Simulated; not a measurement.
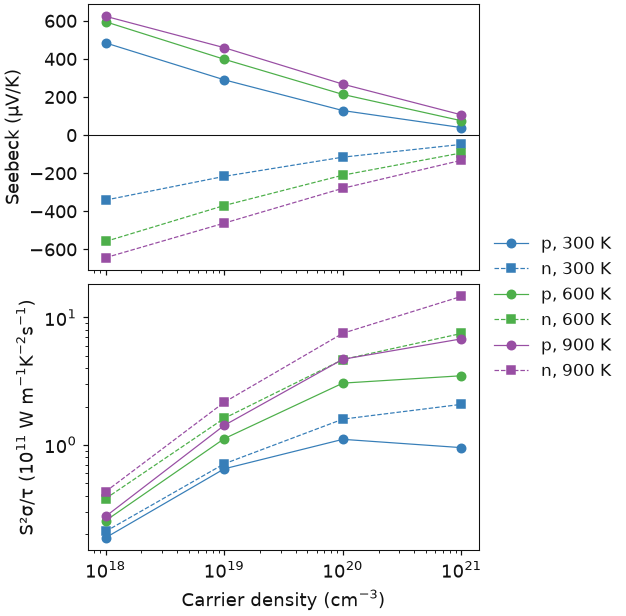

Seebeck coefficient and power factor over the relaxation time against doping (rigid bands, constant relaxation time, mean of three directions).

Structure: Ga2AsP, space group R3m, 4 atoms in the cell.

DFT LDA, scalar-relativistic, plane waves, PAW, no spin polarisation, 12×12×12 k mesh, 420 eV cutoff, Gaussian smearing of 0.02 eV.

What are the Seebeck coefficients at 300 K and 10¹⁹ cm⁻³, and what do they say about the bands?

At 300 K and 10¹⁹ cm⁻³ the Seebeck coefficient is 290 μV/K for holes and −217 μV/K for electrons; the larger size for holes shows the larger density-of-states mass of the valence band.

How does the Seebeck coefficient move with doping and temperature?

At 300 K it goes from 484 to 39 μV/K for holes and from −342 to −49 μV/K for electrons between 10¹⁸ cm⁻³ and 10²¹ cm⁻³, so its size falls as carriers are added. At 10¹⁹ cm⁻³ the hole value goes from 290 to 459 μV/K on heating to 900 K.

The bands are interpolated from a finite k mesh, so the values are approximate.

The run behind this (4 atoms in its input, 3 SCF iterations) took 12 min (wall time) on 2 threads of virtual AMD Turin (Zen 5), with a peak memory of 1.4 GiB. The host was shared with other jobs. The program was a development build.
